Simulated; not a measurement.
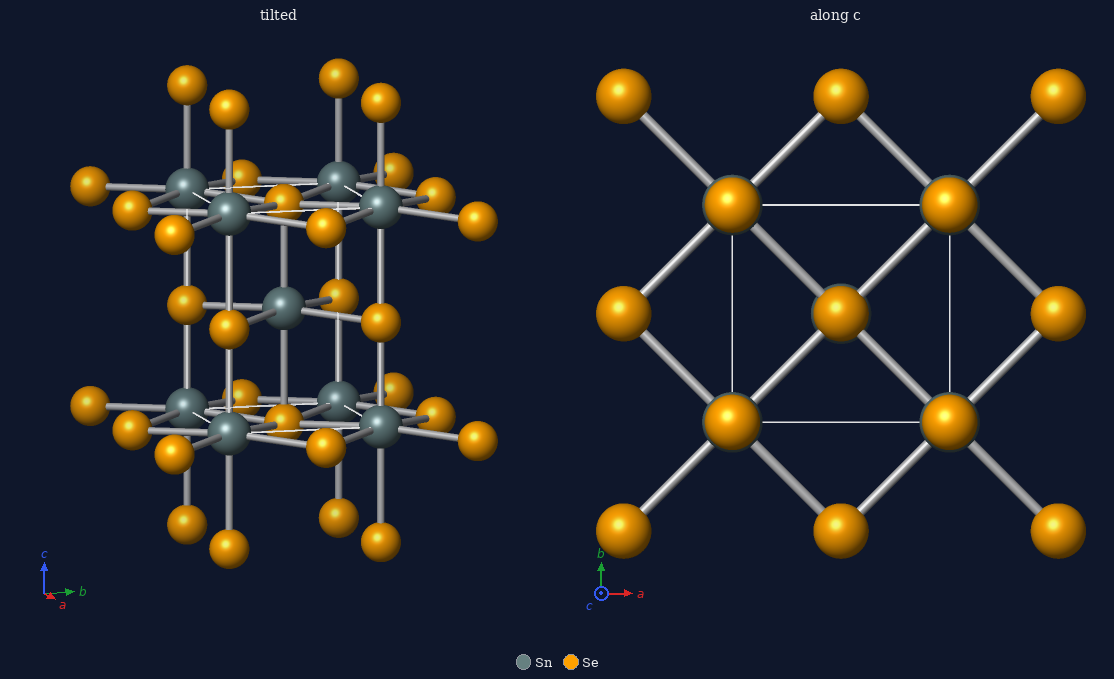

This ball-and-stick model is shown slightly off an axis and along the c axis. The frame is the conventional unit cell; atoms at its boundary are shown with their periodic copies. Some neighbours outside the box are added.

SnSe, space group I4mm (No. 107), a = 4.17 Å, b = 4.17 Å, c = 5.89 Å, α = 90.00°, β = 90.00°, γ = 90.00°.

The calculation used DFT LDA, scalar-relativistic, plane waves, PAW, with 420 eV cutoff, k-points about 0.23 Å⁻¹ apart, Gaussian smearing of 0.05 eV, no spin polarisation.

Metal or not?

A semiconductor at this level, with a gap of 0.78 eV on the k-mesh (the true edges may lie between mesh points, so the gap can be somewhat smaller).

What is the pressure at this volume?

The computed pressure is 0.4 GPa (compressed: it would expand). The stress isn't hydrostatic: its largest component is 0.9 GPa in size.

The initial geometry was a structure as deposited in the Crystallography Open Database. The cell was then strained or its atoms displaced on purpose. A calculation with the program used it as input.

Time and hardware: the LDA single point behind this (2 atoms in its input) needed 10 s on one thread of Intel Xeon at 2.5 GHz (Skylake/Cascade Lake), with a peak memory of 0.38 GiB. The host was shared, and the program was a development build.
